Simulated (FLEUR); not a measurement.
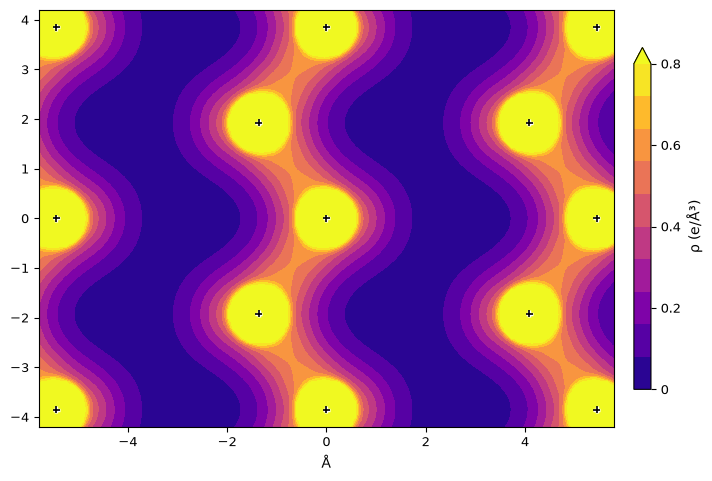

The total electron density on a plane through atoms (crosses mark nuclei in the plane).

These are results of Kohn-Sham DFT of a periodic cell, PBEsol, all-electron (FLEUR MaX-R8.1 (later development tree)), not measurements.

Candidates:
A. AlN, a = 4.37 Å, b = 4.37 Å, c = 4.37 Å, α = 90.00°, β = 90.00°, γ = 90.00°. Space group F-43m; a cell that goes back to a database of computed crystals (as listed there, or changed since), not necessarily the ambient phase.
B. AlAs, a = 5.66 Å, b = 5.66 Å, c = 5.66 Å, α = 90.00°, β = 90.00°, γ = 90.00°. Space group F-43m.
C. Si, a = 5.44 Å, b = 5.44 Å, c = 5.44 Å, α = 90.00°, β = 90.00°, γ = 90.00°. Space group Fd-3m; a cell that goes back to a database of computed crystals (as listed there, or changed since), not necessarily the ambient phase.

Which candidate gave the map?

Candidate C: Si on the (011) plane of the conventional cell, which holds Si. Si–Si (2.36 Å): ρ is about 0.56 e/Å³ halfway.

Cost: 3 timed runs behind this (PBEsol single point; inputs of 2 atoms) needed 43 s to 2.5 min of wall time each, on one thread of Arm Neoverse V1 or Arm Neoverse V2. Launch command: `inpgen -f crystal.txt -profile fastHighL; fleur_MPI`. The hosts were shared with other jobs.
